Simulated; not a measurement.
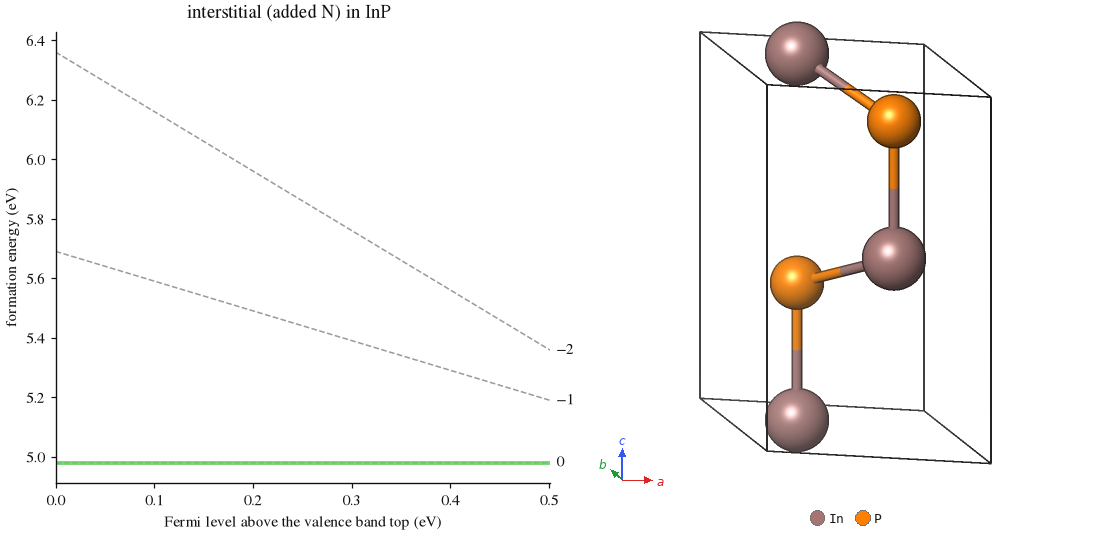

Formation energy of each charge state against the Fermi level for interstitial (added N) in InP. The thick line follows the lowest charge state; the axis spans the host's computed gap. The cell is drawn beside the plot.

Of the charges run, 0 is the lowest at every Fermi level in the gap, so no transition level between them lies inside it. Of the charges run, the lowest is 0 at the valence band top, 0 at mid-gap and 0 at the conduction band bottom, 0.50 eV higher. With the Fermi level at mid-gap the formation energy is 5.0 eV against the elements' standard states.

How it was computed, with an electronic-structure code: charge states of a point defect in a periodic supercell, each relaxed, energies over the elements' standard states with the Fermi level at the host's valence band top, point-charge and potential alignment terms added, no band filling term, levels over that top; plane waves with PAW datasets; energies extrapolated to zero smearing. Level: PBE, allowed.

host atoms in supercell 16; wave cutoff 420 eV; k mesh 3×3×3; occupations Gaussian; smearing width 0.01 eV; k shift (0, 0, 0) (mesh steps); start displacement 0 Å; defect kind interstitial; added element N; defect place (0, 0, 0.1786) (fraction of the host cell vector); host gap 0.501 eV; static dielectric xx yy zz (13.9, 13.9, 14.91).

Cell as given: a = 4.206 Å, b = 4.206 Å, c = 6.905 Å, α = 90.00°, β = 90.00°, γ = 120.00°; 4 atoms.

Limits of the calculation: a crossing between the sampled k points may be missed; charged cell in a neutralising background; coarse k mesh; narrow smearing for a metal; odd k mesh can miss points on the zone edge; potential alignment in doubt; small supercell; symmetry that the supercell leaves at the site kept.

Input of one of the runs behind the figure:
```
crystal:
  lattice:
    - [0.0, 0.0, -6.9050500605]
    - [4.2062756346, -7.2854831097, 0.0]
    - [-8.4125512691, 0.0, 0.0]
  atoms:
    - { symbol: In, position: [0.5078947027, 0.3301074897, 0.1650537449] }
    - { symbol: In, position: [0.5078947027, 0.8349462551, 0.1650537449] }
    - { symbol: In, position: [0.455554423, 0.3333333333, 0.6666666667] }
    - { symbol: In, position: [0.5078947027, 0.8349462551, 0.6698925103] }
    - { symbol: In, position: [0.9869454736, 0.1509797521, 0.3019595042], spin: 0.1 }
    - { symbol: In, position: [0.9999529414, 0.6666666667, 0.3333333333] }
    - { symbol: In, position: [0.9869454736, 0.1509797521, 0.8490202479], spin: 0.1 }
    - { symbol: In, position: [0.9869454736, 0.6980404958, 0.8490202479], spin: 0.1 }
    - { symbol: P, position: [0.1376987296, 0.3489496022, 0.1744748011], spin: 0.1 }
    - { symbol: P, position: [0.1376987296, 0.8255251989, 0.1744748011], spin: 0.1 }
    - { symbol: P, position: [0.0847926235, 0.3333333333, 0.6666666667] }
    - { symbol: P, position: [0.1376987296, 0.8255251989, 0.6510503978], spin: 0.1 }
    - { symbol: P, position: [0.6127060954, 0.1722466077, 0.3444932154], spin: 0.1 }
    - { symbol: P, position: [0.6316351655, 0.6666666667, 0.3333333333] }
    - { symbol: P, position: [0.6127060954, 0.1722466077, 0.8277533923], spin: 0.1 }
    - { symbol: P, position: [0.6127060954, 0.6555067846, 0.8277533923], spin: 0.1 }
    - { symbol: "N", position: [0.9137504144, 0.0, 0.0], spin: 0.1 }
  host:
    lattice:
      - [4.2062756346, 0.0, 0.0]
      - [-2.1031378173, 3.6427415549, 0.0]
      - [0.0, 0.0, 6.9050500605]
    atoms:
      - { symbol: In, position: [0.6666666667, 0.3333333333, 0.5001684396] }
      - { symbol: In, position: [0.3333333333, 0.6666666667, 0.0001684396] }
      - { symbol: P, position: [0.6666666667, 0.3333333333, 0.8748325604] }
      - { symbol: P, position: [0.3333333333, 0.6666666667, 0.3748325604] }
total_charge: -2
basis:
  ecutwfc: 420
  xc_grid: 2
kpoints:
  mp_grid: { grid: [3, 3, 3], shift: [0.0, 0.0, 0.0] }
hamiltonian:
  xc: pbe
scf:
  occupations: { method: gaussian, width: 0.01 }
output:
  forces: true
  stress: false
  eigenvalues: true
  populations: true
  charged_corrections:
    defect_position: [0.82142857, 0.0, 0.0]
    epsilon: [[13.8955, 0.0, 0.0], [0.0, 13.8955, 0.0], [0.0, 0.0, 14.909]]
magnetization:
  spin_polarized: true
relax:
  adjacent_minimum: "off"
  f_tol: 0.025
  max_steps: 45
```

Launched with:
```bash
dft run input.yaml --threads 4 --pin off --max-ram 10240MiB --backend cpu --events-out ev --progress --plain --runs-dir out
```

Wall-clock times: PBE single point (16 atoms), 15 s on 4 threads of Intel Xeon at 2.5 GHz (Skylake/Cascade Lake); PBE relaxation (3 runs, 17 atoms), 80 s to 2.5 min each on 4 threads of Intel Xeon Platinum 8375C (Ice Lake). This isn't a like-for-like benchmark. The machines were shared with other jobs. The program was a development build.
